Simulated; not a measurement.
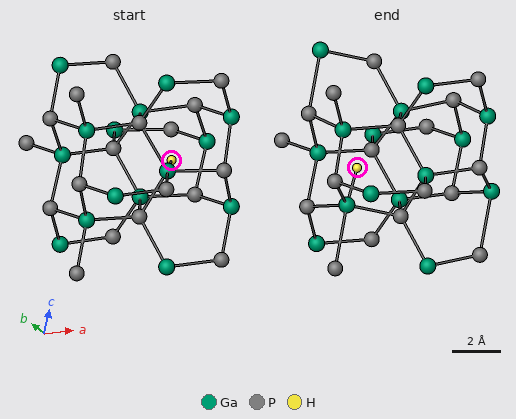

The two relaxed end points of a path for a defect cell of composition Ga₆P₆H (cell charge −1) (13 atoms in the cell). A ball-and-stick model of the atoms within 5.8 Å of the middle of the path, seen slightly off an axis. The moving atom is ringed, with any periodic copies. Bonds to atoms that aren't drawn are left out.

Theory: DFT PBE, scalar-relativistic, plane waves, PAW.

The input:
```yaml
crystal:
  lattice:
    - [0.0, 0.0, 6.3938253833]
    - [-5.8216461941, -3.3611289973, 0.0]
    - [5.8216461941, -3.3611289973, 0.0]
  atoms:
    - { symbol: Ga, position: [0.4974396521, 0.3336704969, 0.315603117] }
    - { symbol: Ga, position: [0.4974307907, 1.0180772228, 0.6844040078] }
    - { symbol: Ga, position: [0.5345606795, 0.7615419996, -7.5272e-06] }
    - { symbol: Ga, position: [1.0139688164, 0.3245627671, 1.0000021291] }
    - { symbol: Ga, position: [1.0016774001, 0.9994932664, 0.3335426638] }
    - { symbol: Ga, position: [1.0016853087, 0.6659581515, 0.6664620274] }
    - { symbol: P, position: [0.8723225999, 0.3329961697, 0.3335867527] }
    - { symbol: P, position: [0.8723133626, 0.9994132415, 0.6664248524] }
    - { symbol: P, position: [0.8875874489, 0.6578379986, -2.1291e-06] }
    - { symbol: P, position: [0.3815137304, 0.3645696026, 1.0000079759] }
    - { symbol: P, position: [0.3710960788, 1.0209589726, 0.349299775] }
    - { symbol: P, position: [0.371103452, 0.6716647418, 0.6506979272] }
    - { symbol: H, position: [0.6469019547, -0.0090324244, -4.96687e-05] }
total_charge: -1
basis:
  ecutwfc: 420
  xc_grid: 2
kpoints:
  mp_grid: { grid: [2, 3, 3], shift: [0.5, 0.0, 0.0] }
hamiltonian:
  xc: pbe
scf:
  occupations: { method: gaussian, width: 0.02 }
output:
  forces: true
neb:
  images: 5
  f_tol: 0.05
  max_iterations: 70
  order_check: false
  final_atoms:
    - { symbol: Ga, position: [0.5139688164, 0.324560638, 0.3245627671] }
    - { symbol: Ga, position: [0.5016853087, 0.999496124, 0.6659581515] }
    - { symbol: Ga, position: [0.5016774001, 0.6659506026, -0.0005067336] }
    - { symbol: Ga, position: [0.9974307907, 0.333673215, 1.0180772228] }
    - { symbol: Ga, position: [0.9974396521, 1.0180673799, 0.3336704969] }
    - { symbol: Ga, position: [1.0345606795, 0.7615495268, 0.7615419996] }
    - { symbol: P, position: [0.8815137304, 0.3645616267, 0.3645696026] }
    - { symbol: P, position: [0.871103452, 1.0209668146, 0.6716647418] }
    - { symbol: P, position: [0.8710960788, 0.6716591976, 0.0209589726] }
    - { symbol: P, position: [0.3723133626, 0.332988389, 0.9994132415] }
    - { symbol: P, position: [0.3723225999, 0.999409417, 0.3329961697] }
    - { symbol: P, position: [0.3875874489, 0.6578401278, 0.6578379986] }
    - { symbol: H, position: [0.1469019547, -0.0089827558, -0.0090324244] }
```

Launched with:
```bash
dft run input.yaml --threads 4 --pin off --max-ram 10240MiB --backend cpu --events-out ev --progress --plain --runs-dir out
```

Question: What barrier does the band find between them, and by what path?

Answer: The barrier is about 1.01 eV in both directions, with image 3 at the top; the ends have the same energy. The H atom travels furthest, 3.20 Å from end to end, along −a, on a path that bends up to 0.13 Å away from the straight line. At the highest image its nearest neighbour (Ga) is 2.21 Å away, against 1.70 Å at the start, and the surrounding atoms stand up to 0.27 Å off the mean of their end positions. The band converged in 7 iterations. The largest component of the band force went from 1.2 to 0.024 eV/Å. The climbing image converged on the top of the path. Its curvatures weren't checked.

Energies of the converged images:

```json
{"image": "0", "path (Å)": "0.00", "E (eV)": "0.000"}
{"image": "1", "path (Å)": "0.66", "E (eV)": "0.131"}
{"image": "2", "path (Å)": "1.31", "E (eV)": "0.638"}
{"image": "3", "path (Å)": "1.97", "E (eV)": "1.014"}
{"image": "4", "path (Å)": "2.60", "E (eV)": "0.662"}
{"image": "5", "path (Å)": "3.23", "E (eV)": "0.251"}
{"image": "6", "path (Å)": "3.85", "E (eV)": "0.000"}
```

The geometry at the top of the path:

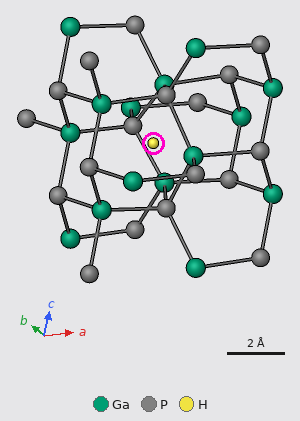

Limits of the set-up: the periodic images lie only 6.4 Å apart, so the values are limited by the cell's size; the cell is charged, on a uniform background, and energies carry no finite-size correction.

Timing: a run of the PBE path search behind this (13 atoms in its input) took 3 min of wall time on 4 threads of Arm Neoverse V2, with a peak memory of 1.3 GiB. The host was shared, and the program was a development build.
